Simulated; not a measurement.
## A point defect in AlGaN2: an electron-density study

Supercell: a = 8.88 Å, b = 8.88 Å, c = 10.85 Å, α = 114.16°, β = 114.16°, γ = 90.00°.

Theory: DFT PBE, scalar-relativistic, plane waves, PAW.

Core electrons are frozen (PAW), so the maps are meaningful between the atoms, not at the nuclei.

Part 1: The defect

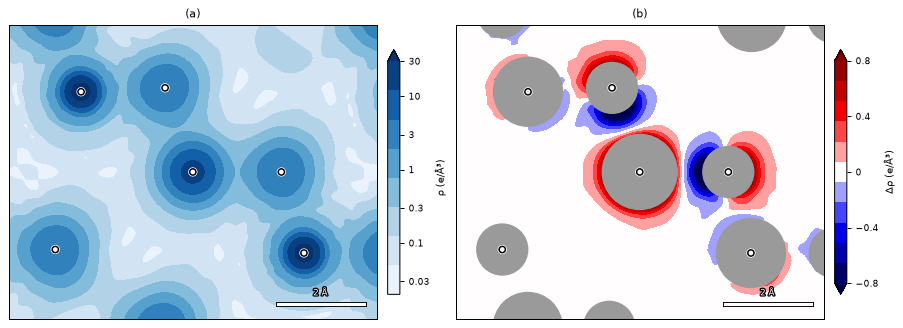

A point defect in AlGaN2, in a 64-site supercell (relaxed): (a) valence pseudo-density and (b) its difference from the perfect crystal, on a plane through the defect site (centre) and two of its neighbours; periodic copies of the defect may show near the edges. Circles mark nuclei; grey discs cover the cores in (b).

Host space group P-4m2; k mesh 2×2×2, Gaussian smearing of 0.05 eV; spin-polarised. The host cell comes from a database of computed structures, not from a measurement. Periodic copies of the defect are only 8.9 Å apart, so its states may overlap. The defect started at one place with small seeded moments; other sites and spin states weren't tried.

Which defect is it: Sn on an aluminium site, interstitial H or an aluminium vacancy?

Sn on an aluminium site: the site holds an atom whose density differs from that of its host twins. Counted by group (filled d shells left out), the cell holds 1 valence electron more than the perfect one, and no moment. The electron count is odd, yet no moment remains: both spins share partly filled bands (by smearing, or filled at some k-points only), which isn't shown to be the ground state.

Part 2: States near the Fermi level

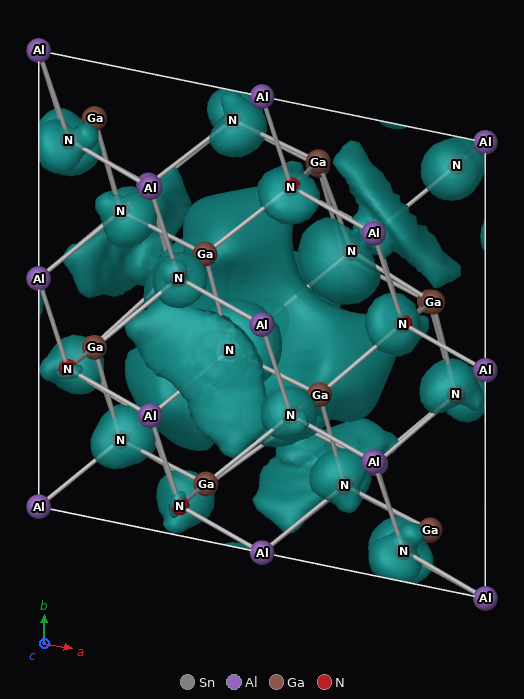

Sn on an aluminium site in AlGaN2 (64-site supercell, relaxed). Density of the Kohn–Sham states between −0.25 and +0.25 eV from the Fermi level, scaled to one electron: teal surface at 0.003 1/Å³, in the supercell (defect at the centre) seen along the c axis.

Describe this state.

The summed density of these states is partly localised: about 40 % of it stands above the even share that like atoms far from the site hold, and about 40 % lies on the five atoms within 2.1 Å of the site, out of 64. The largest shares are on the Sn atom at the site (10 %) and four N atoms 2.1 Å from the site (25 % together).
- Shares are sums over atomic cells sized by the Bader volumes.
- The cell has no gap at its Fermi level, and in so small a cell a shallow state also piles up near the site, so this doesn't show a bound level.
- Projected on a minimal set of atomic orbitals, a measure other than the cells, its character is N 2s (25 %), N 2p (25 %) and Ga 4p (20 %).
- The window holds 2.0 one-electron states a cell.
- The perfect supercell's gap on this k mesh is 2.8 eV (semilocal functionals narrow gaps, and a coarse mesh can miss the band edges).

Part 3: Changing the charge

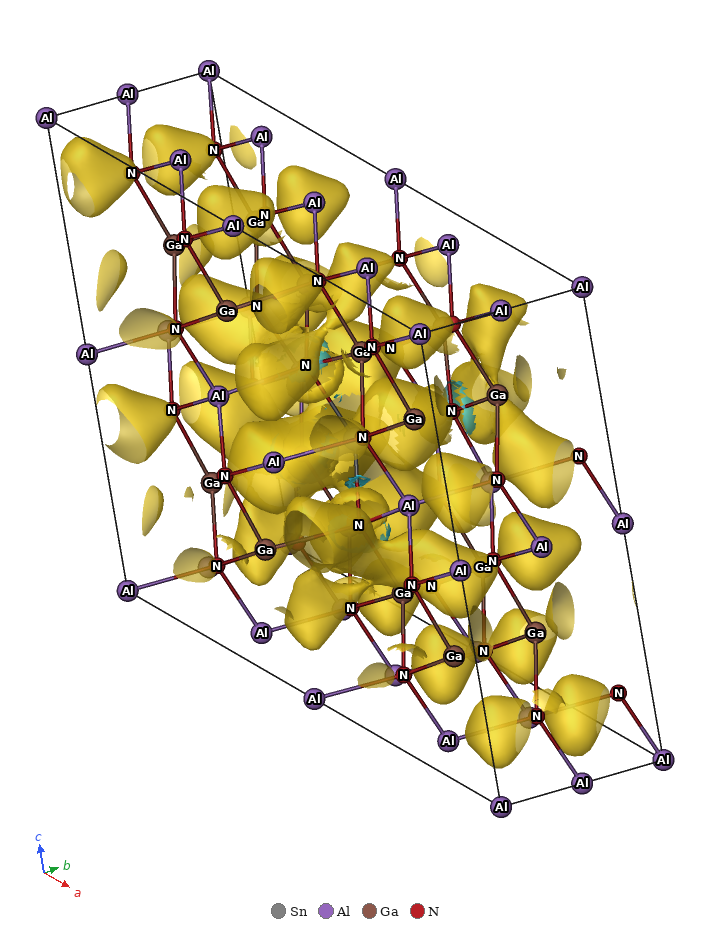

Sn on an aluminium site in AlGaN2 (64-site supercell, charge +1 at the neutral defect's positions). Change of density from the neutral defect, for each electron removed, positive where density is lost: yellow surfaces at +0.003 and cyan ones at −0.003 1/Å³, in the supercell (defect at the centre) seen slightly off an axis (the regions close to the nuclei are left out). Cores are masked to 0.9 Å (Sn), 0.8 Å (Al), 0.8 Å (Ga) and 0.6 Å (N).

Host space group P-4m2; k mesh 2×2×2, Gaussian smearing of 0.05 eV; spin-polarised; the charge is compensated by a uniform background, with no correction for the cell's size. The host cell comes from a database of computed structures, not from a measurement. Periodic copies of the defect are only 8.9 Å apart, so its states may overlap. The defect started at one place with small seeded moments; other sites and spin states weren't tried.

Where does the charge come from or go?

The map is the change of the whole density, so it holds the host's screening as well as the carrier: under 10 % of it stands above the even share that like atoms far from the site hold, and about 15 % lies on the five atoms within 2.1 Å of the site, out of 64. Shares are sums over atomic cells sized by the Bader volumes. Neither charge state keeps a moment in this calculation; in the one with an odd electron count both spins share partly filled bands, which isn't shown to be the ground state. The neutral cell has no gap at its Fermi level: its highest electrons sit in a partly filled band, so moments needn't be whole; PBE's narrow gaps, its spreading of carriers and the small cell can add to this.

Run times: 2.1 min (neutral defect), 5.2 s (perfect supercell), 89 s (state densities) and 2.1 min (charged defect), on 8 threads of Arm Neoverse V2, on a shared host.
